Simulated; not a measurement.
System: rocksalt KCl, space group Fm-3m (No. 225), 2 atoms in the primitive cell, in a cell relaxed beforehand; cubic a = 6.243 Å. Here all lengths are changed by ±0.5 %, and the atoms are carried along without relaxing. Computed with an electronic-structure code: PBEsol, built-in PAW set, no spin polarisation, no spin-orbit coupling, 8×8×8 k mesh, 420 eV cutoff, fixed occupations.

Unstrained, the conduction levels that are followed lie 5.10 eV (Γ), 6.37 eV (X) and 7.48 eV (L) above the valence top at Γ.

Question: How will the band edges respond?

Answer: For each 1 % of strain: −98 meV at Γ, +34 meV at X and −80 meV at L. Over dlnV = 3 % that gives deformation potentials of −3.3 eV at Γ, +1.1 eV at X and −2.7 eV at L, against the valence top.

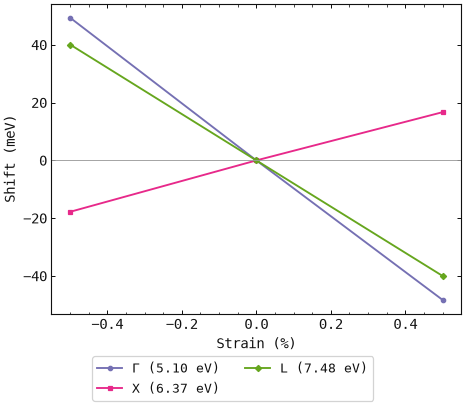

Shifts of the lowest conduction level at the points named, against the centre of the valence top at Γ (unstrained energies in the legend).

The PAW data sets were made with another functional. LDA, GGA and most meta-GGA functionals understate gaps.

Run times: 3 timed runs behind this (inputs of 2 atoms) took 1.7 to 2 s of wall time each, on one thread of Arm Neoverse V1. Launch command: `dft run input.yaml --threads 1 --pin off --max-ram 3072MiB --backend cpu --events-out ev --progress --plain --runs-dir out`. The hosts were shared with other jobs. The program was a development build.
